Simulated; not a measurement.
## Single-point calculation, with input and output: PbSe

- system: PbSe (Fmm2, 4 atoms in the cell)
- method: DFT PBE, scalar-relativistic, plane waves, PAW, no spin polarisation

The structure derives from a Materials Project entry. Figures and captions count atoms from 1; the log counts them from 0 in places.

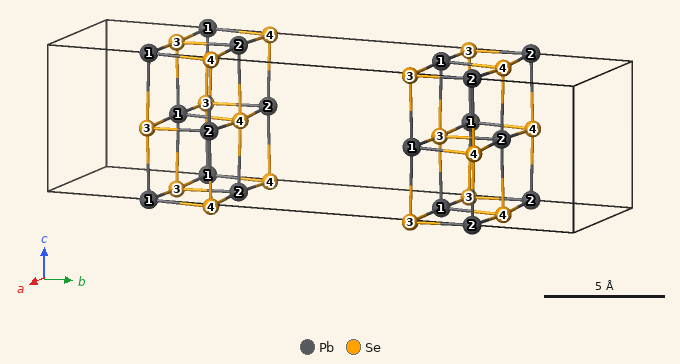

The structure (ball-and-stick view of the cell 4 times as large as that of the calculation, set on its symmetry axes, seen slightly off an axis; atoms are numbered from 1 in the order of the input).

**Input file**
```yaml
crystal:
  lattice:
    - [0.0, 12.000799, 3.125442]
    - [3.118151, 0.0, 3.125442]
    - [3.118151, 12.000799, 0.0]
  atoms:
    - { symbol: Pb, position: [0.19073, 0.805267, 0.194733] }
    - { symbol: Pb, position: [0.805267, 0.19073, 0.80927] }
    - { symbol: Se, position: [0.674423, 0.295581, 0.704419] }
    - { symbol: Se, position: [0.295581, 0.674423, 0.325577] }
basis:
  ecutwfc: 420
  fft_grid_basis: typed
kpoints:
  mp_grid: { grid: [8, 8, 8] }
hamiltonian:
  xc: pbe
scf:
  occupations: { method: gaussian, width: 0.05 }
output:
  forces: true
  stress: true
  eigenvalues: true
  bader: true
  write_density: true
  volumetric_format: npy
  elf: true
```

Hardware: 2 threads of Intel Xeon (Granite Rapids), 128 GiB of memory available, shared host.

Command:
```bash
dft run input.yaml --threads 2 --pin off --max-ram 5120MiB --backend cpu --events-out ev --progress --plain --runs-dir out
```

**What the program printed**
```
Engine: dft, x86_64-unknown-linux-gnu
Pseudopotentials: kind: paw
Pseudopotential: Pb, paw, valence charge 14, recommended cutoff 420 eV (normal), Pb.paw
Pseudopotential: Se, paw, valence charge 16, recommended cutoff 420 eV (normal), Se.paw
Functional definition: PBE
  parameter kappa = 0.804
  parameter beta = 0.06672455060314922
  exchange = pbe_x(kappa = kappa, mu = beta*pi^2/3)
  correlation = pbe_c(beta = beta)
Crystal: 4 atoms, lattice volume = 233.910 Å³
Basis set: ecut = 420 eV, 4609 PW (Γ), exchange–correlation on 180×60×180 points (8 copies of the dense FFT grid, shifted against one another)
Bands: 36, of which v1, the nominal top of the filled ones, is band 30 counted from 1 (29 counted from 0)
Symmetry: 4 space group operations
Space group: Fmm2 (ITA 42), of the structure as read, at distance tolerance 6.2e-5 Å
k-points: 95 of 512 (time reversal used)
Non-local potential: Pb, projectors of the file, l = 0: 2, l = 1: 2, l = 2: 2, l = 3: 2
Non-local potential: Se, projectors of the file, l = 0: 2, l = 1: 2, l = 2: 3, l = 3: 1
PAW form: soft (Blöchl's): semilocal exchange-correlation on the pseudo side does not see the compensation charge
PAW one-centre angular grid: Pb, 590 points (default); XC on 64 Gauss nodes
PAW one-centre angular grid: Se, 590 points (default); XC on 64 Gauss nodes
Initial density: superposition of atomic densities (neutral atoms: chi_scale 0, normalization atom), corrected by the library's trained network
Initial wavefunctions: pseudopotential atomic-orbital guess
Functional: x = pbe(κ = 0.804, μ = 0.2195149727645171), c = pbe(β = 0.06672455060314922)
SCF iter   1: F=—  HF=-34752.953998 eV  |F-HF|=—  |Δ(HF+E_count)|=         —  Δρ=1.16e-3  dr2=1.47e-2  ethr=1.77e-3  ⟨swp⟩=7.9  Hψ=15404  notcnv=0
preconditioner: auto → Resta (q_TF=auto, 2.175 Å⁻¹)  ε∞=2.2  [insulator: Δε(μ)=1.563 eV  Ē_g=14.148 eV  σ=0.050 eV  W_gap=1.00  n_scr=44 (ndim 8)  ℏωp=15.4 eV  f_vac=0.467  D(μ)=0.00/eV (n_scr^D=0)  ε∞_Penn≈2.2  vacuum switching on, ρ_ref=1.5e-2 e/Å³]
SCF iter   2: F=—  HF=-34752.949537 eV  |F-HF|=—  |Δ(HF+E_count)|=   4.46e-3  Δρ=6.21e-4  dr2=1.95e-3  ethr=2.45e-5  ⟨swp⟩=2.3  Hψ=6439  notcnv=0  defer=92
SCF iter   3: F=—  HF=-34752.949292 eV  |F-HF|=—  |Δ(HF+E_count)|=   2.45e-4  Δρ=2.06e-4  dr2=2.93e-4  ethr=3.25e-6  ⟨swp⟩=2.2  Hψ=6149  notcnv=0  defer=92
SCF iter   4: F=—  HF=-34752.949299 eV  |F-HF|=—  |Δ(HF+E_count)|=   7.00e-6  Δρ=8.27e-5  dr2=1.96e-5  ethr=4.88e-7  ⟨swp⟩=3.0  Hψ=6153  notcnv=0  defer=92
SCF iter   5: F=—  HF=-34752.949325 eV  |F-HF|=—  |Δ(HF+E_count)|=   2.62e-5  Δρ=2.87e-5  dr2=3.16e-6  ethr=3.27e-8  ⟨swp⟩=3.0  Hψ=6258  notcnv=0  defer=93
SCF iter   6: F=—  HF=-34752.949325 eV  |F-HF|=—  |Δ(HF+E_count)|=   2.13e-7  Δρ=9.66e-6  dr2=1.94e-7  ethr=5.26e-9  ⟨swp⟩=2.1  Hψ=6088  notcnv=0  defer=94
SCF iter   7: F=-34752.949326 eV  HF=-34752.949326 eV  |F-HF|=9.31e-10  |Δ(HF+E_count)|=   3.94e-7  Δρ=1.92e-6  dr2=7.83e-9  ethr=1.67e-10  ⟨swp⟩=10.1  Hψ=16286  notcnv=0
SCF 1 converged in 7 iterations: F = -34752.949326 eV  dr2 = 7.83e-9
  greatest PAW one-centre occupation: 1.000 electrons in one spin orbital (limit 2), on the Se atom at site 3 (counted from 0), in its partial waves of l = 2
```

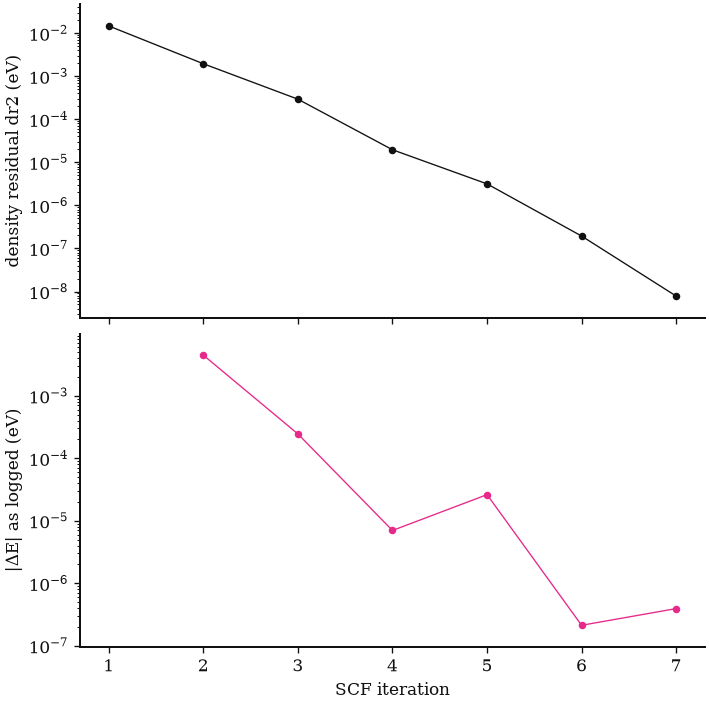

Convergence of the self-consistent field: density residual dr2 and size of the energy change against the SCF iteration. The residual falls at every step.

```
SCF converged after 7 iterations
Free energy (F): -34752.949326 eV
Harris-Foulkes:  -34752.949326 eV  (|F-HF|=9.31e-10)
Internal energy: -34752.949326 eV  (E = F + TS)
E sigma→0 (E₀):  -34752.949326 eV
Fermi energy:    2.560829 eV
--- Per-component energies (eV) ---
  E_band       = -1248.066803
  E_kinetic    = 810.319307
  E_local      = -17877.523225  (includes V_loc(G=0)·N_el)
  E_nonlocal   = -491.832778
  E_hartree    = 8498.594931
  E_xc         = -649.730890
  E_vxc        = -460.464471  (∫ρ·V_xc dr)
  E_paw        = -24630.394401  (= ΣΔE_a)
  E_vpaw       = -225.756570  (= ΣTr[D̂ρ^β])
  E_aug_tail   = -0.001034  (compensation charges beyond the density's cutoff)
  E_ewald      = -412.381236
  E_smearing   = -0.000000  (= −TS)
  E_closure    = -0.000000  (closes the sum)
  Σ components = -34752.949326   (vs F -34752.949326, Δ=0.00e0)
--- Forces (eV/Å), atoms counted from 1 ---
  atom   1  Pb    -0.00000000    -0.00680526    -0.01931138
  atom   2  Pb    -0.00000000     0.00680526    -0.01931138
  atom   3  Se     0.00000000     0.01774518     0.01931241
  atom   4  Se     0.00000000    -0.01774518     0.01931241
  max |Σ_I F_I| component: 2.07e-6 eV/Å
--- Stress (GPa, compression-positive) ---
       -0.014323       0.000000      -0.000000
        0.000000      -0.022652      -0.000000
       -0.000000      -0.000000      -0.031270
  P = ⅓ Tr σ = -0.0227 GPa (-0.227 kbar)
--- Band table (eV; the first three rows and the last of 95) ---
  k-point 0: bands = ["-44.7806", "-44.7805", "-44.7797", "-44.7797", "-44.7787", "-44.7787", "-44.7758", "-44.7758", "-44.7750", "-44.7749", "-14.6786", "-14.5910", "-14.5800", "-14.5748", "-14.5725", "-14.5716", "-14.5708", "-14.5528", "-14.5373", "-14.5372", "-10.8911", "-9.8297", "-5.2843", "-4.4866", "-1.0914", "-0.5705", "-0.5574", "0.4330", "0.4433", "1.2888", "3.9238", "5.6587", "6.2974", "6.6226", "6.6557", "6.7084"]
  k-point 1: bands = ["-44.7806", "-44.7805", "-44.7797", "-44.7797", "-44.7787", "-44.7787", "-44.7758", "-44.7758", "-44.7750", "-44.7749", "-14.6718", "-14.5879", "-14.5810", "-14.5759", "-14.5730", "-14.5722", "-14.5707", "-14.5530", "-14.5396", "-14.5369", "-10.8213", "-9.8143", "-5.4530", "-4.6834", "-1.0328", "-0.4467", "-0.3844", "0.5295", "0.6661", "1.2497", "3.9084", "5.7167", "5.7798", "6.1418", "6.2130", "6.7012"]
  k-point 2: bands = ["-44.7806", "-44.7805", "-44.7797", "-44.7797", "-44.7787", "-44.7787", "-44.7758", "-44.7758", "-44.7749", "-44.7749", "-14.6541", "-14.5862", "-14.5829", "-14.5811", "-14.5785", "-14.5679", "-14.5664", "-14.5518", "-14.5450", "-14.5373", "-10.6238", "-9.7969", "-5.8084", "-5.1552", "-0.8179", "-0.1054", "0.0530", "0.7687", "1.1059", "1.2047", "3.9245", "4.4471", "5.1414", "5.4443", "5.8848", "5.8985"]
  k-point 94: bands = ["-44.7805", "-44.7805", "-44.7797", "-44.7797", "-44.7787", "-44.7786", "-44.7758", "-44.7758", "-44.7749", "-44.7749", "-14.6667", "-14.6666", "-14.5846", "-14.5842", "-14.5654", "-14.5650", "-14.5407", "-14.5406", "-14.5384", "-14.5382", "-9.7196", "-9.7171", "-5.3582", "-5.3448", "-2.1597", "-2.1363", "-0.9116", "-0.9113", "0.3943", "0.4098", "5.4083", "5.4476", "6.8712", "6.8792", "7.2334", "7.2382"]
--- Bader charges: 4 sites ---
  site symbol  charge [e]  shift [e]
     0     Pb      0.8584     0.0000
     1     Pb      0.8583     0.0000
     2     Se     -0.8583     0.0000
     3     Se     -0.8583     0.0000
  estimated error of the sums over rays = 2.9e-4 e
```

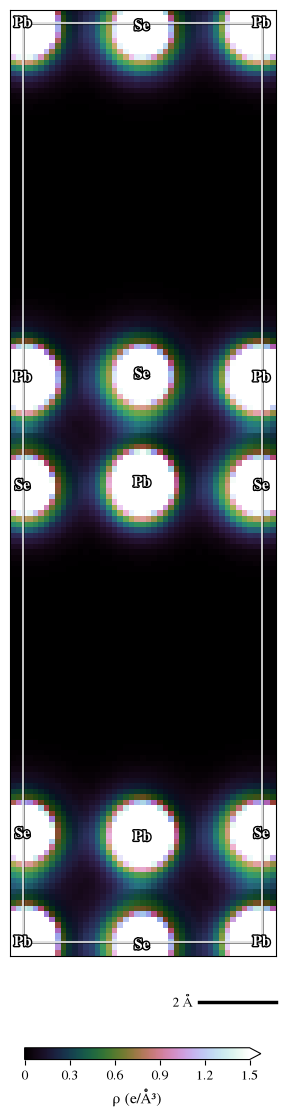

Valence electron density on the (001) plane of the conventional cell. The section cuts through Pb and Se sites. Pb–Se (2.83 Å): the density is about 0.33 e/Å³ at the midpoint. Pb–Se (3.12 Å): the density is about 0.2 e/Å³ at the midpoint. The density dies away to nearly zero in the voids. The plotted fields are those of the smooth pseudo-waves, so they aren't physical inside the PAW spheres.

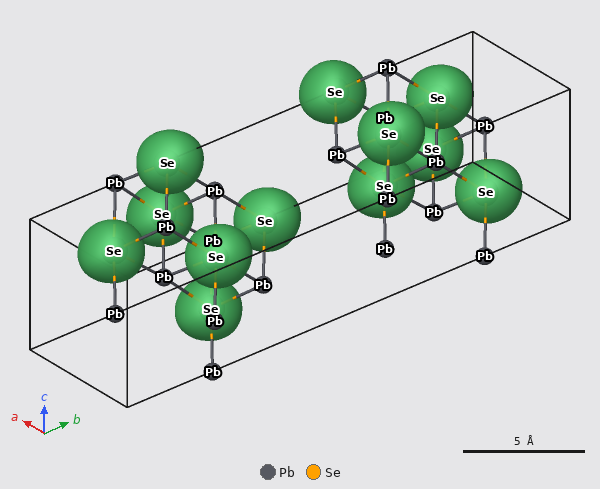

Isosurface of the ELF at 0.65 (green), seen at an oblique angle. Only the valence region is drawn (cores and ρ < 0.01 e/Å³ removed). Sticks mark near contacts. The outline is the cell set on symmetry axes. Along the contacts the grid gives the following. Pb–Se (2.83 Å): the ELF peaks at about 0.80 in the valence shell of Se, 0.8 Å from its nucleus, and drops to about 0.25 between the two atoms. Pb–Se (3.05 Å): the ELF peaks at about 0.80 in the valence shell of Se, 0.8 Å from its nucleus, and drops to about 0.25 between the two atoms.

**Key numbers**

| quantity | value |
| --- | --- |
| outcome | converged |
| space group (tolerance 0.01 Å) | Fmm2 (42) |
| electrons treated | 60 |
| free energy | −34752.9493 eV |
| Fermi energy | 2.561 eV |
| gap on the k-point mesh | 1.55 eV |
| pressure | −0.02 GPa |
| largest force (length of the vector) | 0.026 eV/Å |
| wall time | 31 s (CPU time 61 s) |
| peak memory | 0.94 GiB |

**Notes**

Spin–orbit coupling is left out, which matters for Pb.
